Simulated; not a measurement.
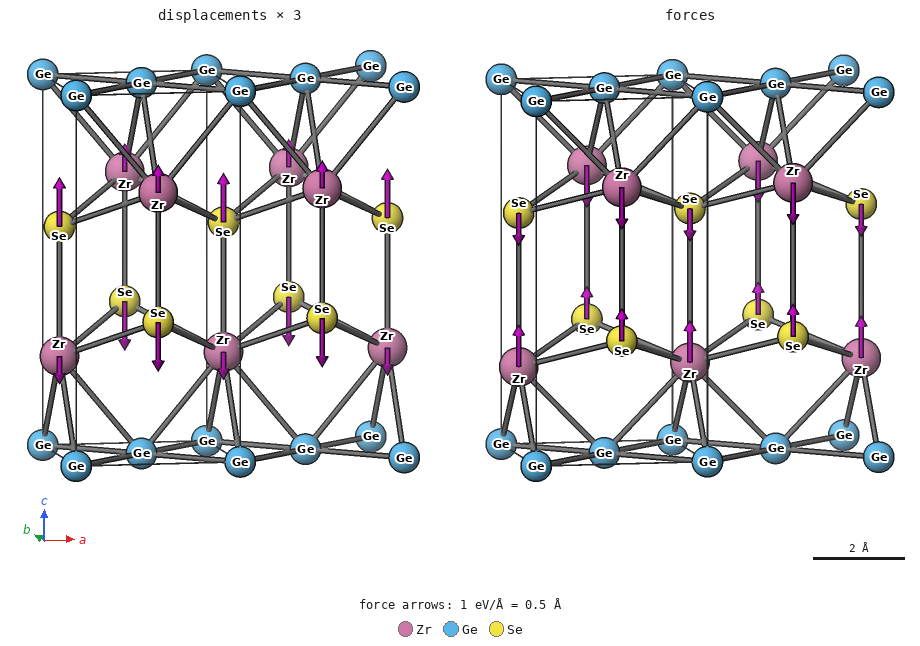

Left: solid ZrGeSe (set up in P4/nmm) in its unrelaxed database cell, with purple arrows for the displacements applied to it (without the part that the change of the cell carries along). Right: the displaced structure with the computed forces. Besides, the cell is strained by −1.6 % along c and +4.4 % across it (volume +7.3 %). The picture is a ball-and-stick view of the cell of the calculation, repeated 2 × 1 × 1 with one cell outlined, seen slightly off an axis.

Computed with DFT PBE, scalar-relativistic, plane waves, PAW. Settings: plane-wave cutoff 420 eV; k-point mesh 10 × 10 × 6; occupations gaussian; smearing width 0.1 eV; no spin polarisation.

Describe the distortion and the response.

Answer. Atoms are displaced by up to 0.37 Å (root mean square over those that move 0.30 Å) relative to the cell. No relaxation follows. It costs 183 meV per atom. The pressure goes from 4.3 to 2.6 GPa. The principal stresses (compression positive) are 13.0 GPa along c and −2.6 GPa across it. The largest forces, 1.9 eV/Å, act on 2 Zr atoms of the calculation's cell. The forces mostly point back along the displacements (cosine −0.93). Among the bonded contacts that change: Se–Zr 2.884 → 3.420 Å, Ge–Zr 2.878 → 2.750 Å, Ge–Ge 2.609 → 2.725 Å, Se–Zr 2.773 → 2.831 Å. The space group stays P4/nmm (No. 129).

Timing: of two timed runs behind this (PBE single point; inputs of 6 atoms), the shorter took 32 s of wall time and the longer 40 s, on one thread of AMD EPYC 7R43 (Zen 3) or Arm Neoverse V1. Launch command: `dft run input.yaml --threads 1 --pin off --max-ram 2560MiB --backend cpu --events-out ev --progress --plain --runs-dir out`. The hosts were shared with other jobs. The program was a development build.
